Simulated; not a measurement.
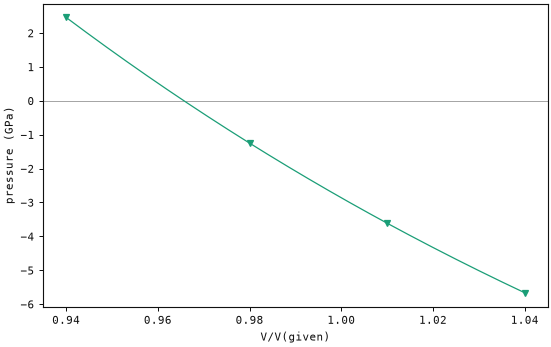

Plotted: pressure against V/V(given) for Y₂C, space group R-3m (No. 166).

Starting cell:
```
Y C
1.0
     1.81240    1.04640    5.98800
    -1.81240    1.04640    5.98800
     0.00000   -2.09280    5.98800
Y C
2 1
Direct
  0.25793 0.25793 0.25793
  0.74207 0.74207 0.74207
  0.00000 0.00000 0.00000
```

Method: periodic Kohn-Sham DFT of a crystal at fixed atoms, scaled to the stated factor times the given cell; pressure positive in compression. Level: PBEsol.

method frozen-core PAW; relativity scalar; k mesh 11×11×11; occupations Fermi–Dirac; smearing width 0.05 eV; wave cutoff 420 eV; PAW set soft_2.

V(given) is 22.71 Å³/atom.

From this curve and the settings, what does the calculation give for the largest field gradient Vzz at the same points?

The largest field gradient Vzz rises from −1.903 1e21 V/m² at V/V(given) 0.94 to −1.235 1e21 V/m² at 1.04.

```tsv
V/V(given)	largest field gradient Vzz (1e21 V/m²)
0.94	-1.903
0.98	-1.608
1.01	-1.412
1.04	-1.235
```

Caveats: PAW files made with PBE; no gap: field gradients move with the k mesh; the atomic fractions, and in a volume scan the shape, are frozen while scaling, which makes layered, chain and framework solids too stiff.

Timing: 4 timed runs behind this (inputs of 3 atoms) needed 10 to 13 s of wall time each, on one thread of Arm Neoverse V1. Launch command: `dft run input.yaml --threads 1 --pin off --max-ram 4096MiB --backend cpu --events-out ev --progress --plain --runs-dir out`. The hosts were shared with other jobs. The program was a development build.
